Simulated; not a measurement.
# ScBi: a single-point run

Aim: a sound single-point run of ScBi. The structure is shown as the input types it.

Method: DFT, PBEsol, PAW with the program's default frozen-core files, scalar-relativistic; levels and slopes on a fine mesh, independent-particle optical spectra.

### Step 1. Starting point

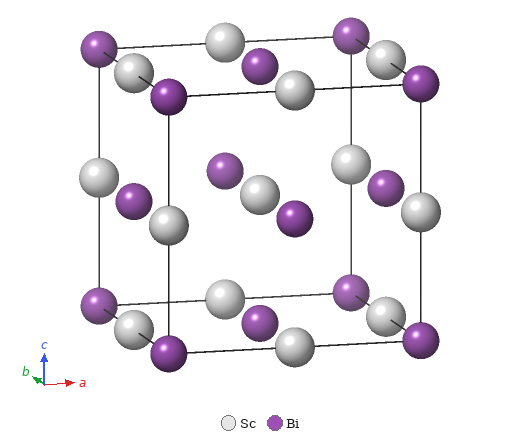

Start, viewed slightly off an axis; scandium white, bismuth purple. Atoms on the faces are drawn again on the opposite ones. The cell drawn here is the conventional one.

As a file:

```xyz
2
Lattice="0.0000 5.6123 5.6123 5.6123 0.0000 5.6123 5.6123 5.6123 0.0000" Properties=species:S:1:pos:R:3 pbc="T T T"
Sc    5.6123    5.6123    5.6123
Bi    0.0000    0.0000    0.0000
```

### Step 2. The calculation

Input file input.yaml:

```yaml
crystal:
  lattice:
    - [0.0, 5.61230556, 5.61230556]
    - [5.61230556, 0.0, 5.61230556]
    - [5.61230556, 5.61230556, 0.0]
  atoms:
    - { symbol: Sc, position: [0.5, 0.5, 0.5] }
    - { symbol: Bi, position: [0.0, 0.0, 0.0] }
kpoints:
  mp_grid: { grid: [10, 10, 10] }
scf:
  occupations: { method: fermi_dirac, width: 0.1 }
  max_iter: 100
hamiltonian:
  xc: pbesol
  pseudopotentials: { kind: paw }
output:
  forces: true
  stress: true
  eigenvalues: true
  eigenstates:
    nscf_kmesh: { grid: [16, 16, 16] }
    de_dk: true
    e_range: [-14, 14]
  optics:
    e_range: [0, 30]
    de: 0.2
    sigma: 0.25
    bands: { spectra_wanted_up_to: 30 }
    nscf_kmesh: { grid: [16, 16, 16] }
    drude_damping: 0.1
checkpoint:
  write: ck
  write_wavefunctions: false
```

Run with:

```bash
dft run input.yaml --threads 1 --pin off --max-ram 3072MiB --backend cpu --events-out ev --progress --plain --runs-dir out
```

Output:

```text
band count auto-derived: 18, from the close of a first SCF at 17 (N_el = 26.0; filled up to band 13; 17 by the electrons, moments and atoms)
Engine: dft
Pseudopotentials: kind: paw
Pseudopotential: Sc, paw, valence charge 11, recommended cutoff 420 eV (normal), Sc.paw
Pseudopotential: Bi, paw, valence charge 15, recommended cutoff 420 eV (normal), Bi.paw
Functional definition: PBEsol
  exchange = pbesol_x
  correlation = pbesol_c
Crystal: 2 atoms, lattice volume = 353.553 Å³
Basis set: ecut = 420 eV, 6855 PW (Γ), exchange–correlation on 108×108×108 points (8 copies of the dense FFT grid, shifted against one another)
Bands: 17, of which v1, the nominal top of the filled ones, is band 13 counted from 1 (12 counted from 0)
Symmetry: 48 space group operations
Space group: Fm-3m (ITA 225), of the structure as read, at distance tolerance 7.1e-5 Å
k-points: 47 of 1000
Non-local potential: Sc, projectors of the file, l = 0: 3, l = 1: 2, l = 2: 3, l = 3: 1
Non-local potential: Bi, projectors of the file, l = 0: 2, l = 1: 2, l = 2: 2, l = 3: 2
PAW form: soft (Blöchl's): semilocal exchange-correlation on the pseudo side does not see the compensation charge
PAW frozen core: Sc, regenerated for the run's functional, and the local potential with it (the file was generated under x = pbe(κ = 0.804, μ = 0.2195149727645171), c = pbe(β = 0.06672455060314922))
PAW frozen core: Bi, regenerated for the run's functional, and the local potential with it (the file was generated under x = pbe(κ = 0.804, μ = 0.2195149727645171), c = pbe(β = 0.06672455060314922))
PAW one-centre angular grid: Sc, 590 points (default); XC on 64 Gauss nodes
PAW one-centre angular grid: Bi, 590 points (default); XC on 64 Gauss nodes
Initial density: superposition of atomic densities (neutral atoms: chi_scale 0, normalization atom), corrected by the library's trained network
Initial wavefunctions: pseudopotential atomic-orbital guess
Functional: x = pbesol(κ = 0.804, μ = 0.12345679012345678), c = pbesol(β = 0.046)
SCF iter   1: F=—  HF=-14346.950605 eV  |F-HF|=—  |Δ(HF+E_count)|=         —  Δρ=3.05e-2  dr2=1.97e1  ethr=1.77e-3  ⟨swp⟩=6.2  Hψ=3383  notcnv=0
preconditioner: auto → LDOS  [metal: Δε(μ)=0.019 eV  Ē_g=1.259 eV  σ=0.100 eV  W_gap=0.05  n_scr=26 (ndim 8)  ℏωp=4.8 eV  f_vac=0.407  D(μ)=2.64/eV (n_scr^D=14)  β→1.0]
SCF iter   2: F=—  HF=-14368.905967 eV  |F-HF|=—  |Δ(HF+E_count)|=    2.20e1  Δρ=1.56e-1  dr2=1.89e2  ethr=1.77e-3  ⟨swp⟩=3.8  Hψ=2386  notcnv=0  defer=8  recentre
SCF iter   3: F=—  HF=-14345.647947 eV  |F-HF|=—  |Δ(HF+E_count)|=    2.33e1  Δρ=1.08e-2  dr2=1.47e0  ethr=1.77e-3  ⟨swp⟩=7.2  Hψ=3989  notcnv=0  defer=2
SCF iter   4: F=—  HF=-14345.795858 eV  |F-HF|=—  |Δ(HF+E_count)|=   1.48e-1  Δρ=3.29e-2  dr2=1.45e1  ethr=1.77e-3  ⟨swp⟩=3.0  Hψ=1669  notcnv=0  recentre
SCF iter   5: F=—  HF=-14346.486696 eV  |F-HF|=—  |Δ(HF+E_count)|=   6.91e-1  Δρ=2.72e-2  dr2=1.30e1  ethr=1.77e-3  ⟨swp⟩=3.0  Hψ=1569  notcnv=0
SCF iter   6: F=—  HF=-14346.256087 eV  |F-HF|=—  |Δ(HF+E_count)|=   2.31e-1  Δρ=2.62e-2  dr2=9.85e0  ethr=1.77e-3  ⟨swp⟩=1.2  Hψ=813  notcnv=0
SCF iter   7: F=—  HF=-14345.826975 eV  |F-HF|=—  |Δ(HF+E_count)|=   4.29e-1  Δρ=2.12e-2  dr2=5.29e0  ethr=1.77e-3  ⟨swp⟩=1.9  Hψ=874  notcnv=0
SCF iter   8: F=—  HF=-14345.672282 eV  |F-HF|=—  |Δ(HF+E_count)|=   1.55e-1  Δρ=1.41e-2  dr2=3.08e0  ethr=1.77e-3  ⟨swp⟩=2.4  Hψ=1446  notcnv=0
SCF iter   9: F=—  HF=-14345.630371 eV  |F-HF|=—  |Δ(HF+E_count)|=   4.19e-2  Δρ=3.48e-3  dr2=8.63e-2  ethr=1.77e-3  ⟨swp⟩=2.2  Hψ=1065  notcnv=0
SCF iter  10: F=—  HF=-14345.634357 eV  |F-HF|=—  |Δ(HF+E_count)|=   3.99e-3  Δρ=5.89e-3  dr2=3.69e-1  ethr=3.32e-4  ⟨swp⟩=1.5  Hψ=1007  notcnv=0  recentre
[... 34 lines left out ...]
SCF 1, on 17 bands, converged in 39 iterations: F = -14345.625448 eV; the run's SCF on all bands comes behind
The result of the SCF on 17 bands, without a stress, told ahead of the SCF on all bands, whose result is the run's:
SCF converged after 39 iterations
the SCF continued from solved bands 1 time: it had met the step criteria, and a check or a search after that, or one behind its result, did not accept the state (scf_continued_from_solved_bands); the iterations above count all of it, but for earlier runs of one resumed from a density
Free energy (F): -14345.625448 eV
Harris-Foulkes:  -14345.625448 eV  (|F-HF|=3.64e-12)
Internal energy: -14345.113017 eV  (E = F + TS)
E sigma→0 (E₀):  -14345.369233 eV
Entropy (-TS):   -0.512431 eV (-256.216 meV/atom)
Fermi energy:    -1.651246 eV
--- Per-component energies (eV) ---
  E_band       = -571.122470
  E_kinetic    = 552.425974
  E_local      = -4116.853989  (includes V_loc(G=0)·N_el)
  E_nonlocal   = 648.971788
  E_hartree    = 1503.538996
  E_xc         = -242.985654
  E_vxc        = -258.529801  (∫ρ·V_xc dr)
  E_paw        = -11442.218728  (= ΣΔE_a)
  E_vpaw       = -404.214020  (= ΣTr[D̂ρ^β])
  E_aug_tail   = -0.000453  (compensation charges beyond the density's cutoff)
  E_ewald      = -1248.209728
  E_core_change = 0.218777  (= ΣΔE_core)
  E_smearing   = -0.512431  (= −TS)
  E_closure    = -0.000000  (closes the sum)
  Σ components = -14345.625448   (vs F -14345.625448, Δ=0.00e0)
--- Forces (eV/Å), atoms counted from 1 ---
  atom   1  Sc     0.00000000    -0.00000000     0.00000000
  atom   2  Bi    -0.00000000     0.00000000     0.00000000
  max |Σ_I F_I| component: 1.54e-28 eV/Å
--- Band table (eV; the first three rows and the last of 47) ---
  k-point 0: bands = ["-53.1359", "-31.8156", "-31.8156", "-31.8156", "-23.9796", "-23.9796", "-23.9796", "-23.9784", "-23.9784", "-11.4424", "-2.1933", "-1.6594", "-1.6594", "-1.6594", "-1.4506", "-1.4506", "-1.4306"]
  k-point 1: bands = ["-53.1359", "-31.8156", "-31.8156", "-31.8156", "-23.9796", "-23.9796", "-23.9796", "-23.9784", "-23.9784", "-11.4424", "-2.2187", "-1.6756", "-1.6756", "-1.6202", "-1.4348", "-1.4348", "-1.4269"]
  k-point 2: bands = ["-53.1359", "-31.8156", "-31.8156", "-31.8156", "-23.9796", "-23.9796", "-23.9796", "-23.9784", "-23.9784", "-11.4421", "-2.2735", "-1.7095", "-1.7095", "-1.5325", "-1.4275", "-1.4275", "-1.4077"]
  k-point 46: bands = ["-53.1359", "-31.8156", "-31.8156", "-31.8156", "-23.9796", "-23.9796", "-23.9796", "-23.9784", "-23.9784", "-11.4412", "-2.1623", "-1.8158", "-1.7807", "-1.5937", "-1.4523", "-1.4221", "-1.4148"]
Of that result alone: the bands leave out some 2.050e-1 electrons a cell, over the threshold 1e-3 (by scf.eigensolver.empty_state_threshold): the first level above them, at -1.4306 eV, would hold 1.983e-1 of 2 at k-index 0, k = (0.0000, 0.0000, 0.0000) — in the run's first SCF, on fewer bands than the run's own 18
Bands: 18, of which v1, the nominal top of the filled ones, is band 13 counted from 1 (12 counted from 0)
Initial density: handed on by an earlier stage of this run
[... 1 line left out ...]
SCF iter   1: F=—  HF=-14345.645413 eV  |F-HF|=—  |Δ(HF+E_count)|=         —  Δρ=1.47e-3  dr2=2.55e-2  ethr=9.91e-5  ⟨swp⟩=1.1  Hψ=10653  notcnv=0
automatic band count: the SCF goes on with 23 bands, as 18 were too few: the levels above may hold too much charge
preconditioner: auto → LDOS  [metal: Δε(μ)=0.010 eV  Ē_g=1.651 eV  σ=0.100 eV  W_gap=0.02  n_scr=26 (ndim 8)  ℏωp=4.8 eV  f_vac=0.370  D(μ)=17.36/eV (n_scr^D=168)  β→1.0]
SCF iter   2: F=—  HF=-14345.644952 eV  |F-HF|=—  |Δ(HF+E_count)|=   4.61e-4  Δρ=1.04e-4  dr2=7.95e-5  ethr=9.82e-5  ⟨swp⟩=1.0  Hψ=1081  notcnv=0
SCF iter   3: F=—  HF=-14345.644992 eV  |F-HF|=—  |Δ(HF+E_count)|=   3.93e-5  Δρ=1.34e-4  dr2=1.59e-4  ethr=3.06e-7  ⟨swp⟩=3.0  Hψ=1978  notcnv=0
SCF iter   4: F=—  HF=-14345.644986 eV  |F-HF|=—  |Δ(HF+E_count)|=   5.82e-6  Δρ=6.02e-5  dr2=3.40e-5  ethr=3.06e-7  ⟨swp⟩=1.0  Hψ=1093  notcnv=0
SCF iter   5: F=—  HF=-14345.644983 eV  |F-HF|=—  |Δ(HF+E_count)|=   2.50e-6  Δρ=1.38e-5  dr2=2.07e-6  ethr=1.31e-7  ⟨swp⟩=1.0  Hψ=1081  notcnv=0
SCF iter   6: F=—  HF=-14345.644959 eV  |F-HF|=—  |Δ(HF+E_count)|=   2.49e-5  Δρ=3.32e-6  dr2=2.70e-8  ethr=7.95e-9  ⟨swp⟩=1.1  Hψ=1137  notcnv=0
SCF iter   7: F=—  HF=-14345.644959 eV  |F-HF|=—  |Δ(HF+E_count)|=   3.22e-9  Δρ=9.85e-7  dr2=4.73e-9  ethr=1.04e-10  ⟨swp⟩=2.4  Hψ=2070  notcnv=0
SCF iter   8: F=—  HF=-14345.644959 eV  |F-HF|=—  |Δ(HF+E_count)|=  1.33e-10  Δρ=1.94e-7  dr2=4.82e-10  ethr=1.82e-11  ⟨swp⟩=2.0  Hψ=1612  notcnv=0
SCF iter   9: F=—  HF=-14345.644959 eV  |F-HF|=—  |Δ(HF+E_count)|=  1.20e-10  Δρ=4.08e-8  dr2=1.26e-11  ethr=1.85e-12  ⟨swp⟩=2.0  Hψ=1139  notcnv=0
SCF iter  10: F=-14345.644959 eV  HF=-14345.644959 eV  |F-HF|=5.46e-12  |Δ(HF+E_count)|=  5.46e-12  Δρ=2.12e-8  dr2=3.11e-12  ethr=1.00e-12  ⟨swp⟩=6.9  Hψ=4600  notcnv=0
SCF 2 converged in 10 iterations: F = -14345.644959 eV  dr2 = 3.11e-12
NSCF: frozen V_eff on 145 k-points
```

Run time: 5.8 min. Hardware: 1 thread of Arm Neoverse V2, shared host.

### Step 3. Reading the log

The run was stopped at its time limit. It gives no final result.

Lengths in bohr were typed where ångström are read, so every distance is 1.89 times too long and the bonds are broken. The shortest distance in the input is 5.61 Å, between atoms 1 (Sc) and 2 (Bi).

Remedy: divide the lengths by 1.8897.

### Step 4. Again, with the input mended

Other changes include scf.max_iter.

input.yaml: that of step 2 with these lines changed.

```diff
@@ -2,5 +2,5 @@
   lattice:
-    - [0.0, 5.61230556, 5.61230556]
-    - [5.61230556, 0.0, 5.61230556]
-    - [5.61230556, 5.61230556, 0.0]
+    - [0.0, 2.96990424145, 2.96990424145]
+    - [2.96990424145, 0.0, 2.96990424145]
+    - [2.96990424145, 2.96990424145, 0.0]
   atoms:
@@ -12,3 +12,2 @@
   occupations: { method: fermi_dirac, width: 0.1 }
-  max_iter: 100
 hamiltonian:
```

Run with:

```bash
dft run input.yaml --threads 1 --pin off --max-ram 3072MiB --backend cpu --events-out ev --progress --plain --runs-dir out
```

From the output:

```text
[...]
Basis set: ecut = 420 eV, 965 PW (Γ), exchange–correlation on 60×60×60 points (8 copies of the dense FFT grid, shifted against one another)
[...]
k-points: 47 of 1000
[...]
SCF iter   1: F=—  HF=-14354.855767 eV  |F-HF|=—  |Δ(HF+E_count)|=         —  Δρ=5.05e-3  dr2=1.88e-2  ethr=1.77e-3  ⟨swp⟩=4.4  Hψ=3329  notcnv=0
preconditioner: auto → Kerker (q_TF=auto, 2.428 Å⁻¹)  [metal: Δε(μ)=0.144 eV  Ē_g=6.243 eV  σ=0.100 eV  W_gap=0.33  n_scr=14 (ndim 8)  ℏωp=14.5 eV  f_vac=0.000  D(μ)=0.34/eV (n_scr^D=0)]
SCF iter   2: F=—  HF=-14354.851394 eV  |F-HF|=—  |Δ(HF+E_count)|=   4.37e-3  Δρ=1.28e-3  dr2=1.24e-3  ethr=7.22e-5  ⟨swp⟩=2.4  Hψ=1600  notcnv=0
[...]
SCF iter   8: F=—  HF=-14354.851211 eV  |F-HF|=—  |Δ(HF+E_count)|=  6.06e-10  Δρ=2.69e-7  dr2=3.26e-11  ethr=1.25e-11  ⟨swp⟩=2.0  Hψ=1410  notcnv=0
SCF iter   9: F=-14354.851211 eV  HF=-14354.851211 eV  |F-HF|=1.82e-12  |Δ(HF+E_count)|=  3.64e-11  Δρ=3.09e-8  dr2=2.47e-13  ethr=1.00e-12  ⟨swp⟩=6.0  Hψ=3570  notcnv=0
[...]
SCF converged after 9 iterations
Free energy (F): -14354.851211 eV
[...]
E sigma→0 (E₀):  -14354.844900 eV
[...]
Fermi energy:    11.248147 eV
[...]
  P = ⅓ Tr σ = -0.0036 GPa (-0.036 kbar)
[...]
```

Run time: 85 s. Hardware: 1 thread of Arm Neoverse V2, shared host; peak memory 1.1 GiB.

### Step 5. Summary of results

| quantity | value |
| --- | --- |
| first try | out of time, 49 SCF cycles |
| cause | bohr typed as ångström |
| second try | converged, 9 SCF cycles |
| energy (zero set by the potentials) | -14354.8512 eV |
| pressure | 0.00 GPa |
| gap on the mesh | none (metal on this mesh) |
| largest force | 0.000 eV/Å |

What this shows: With the input mended the run converges in 9 SCF cycles.
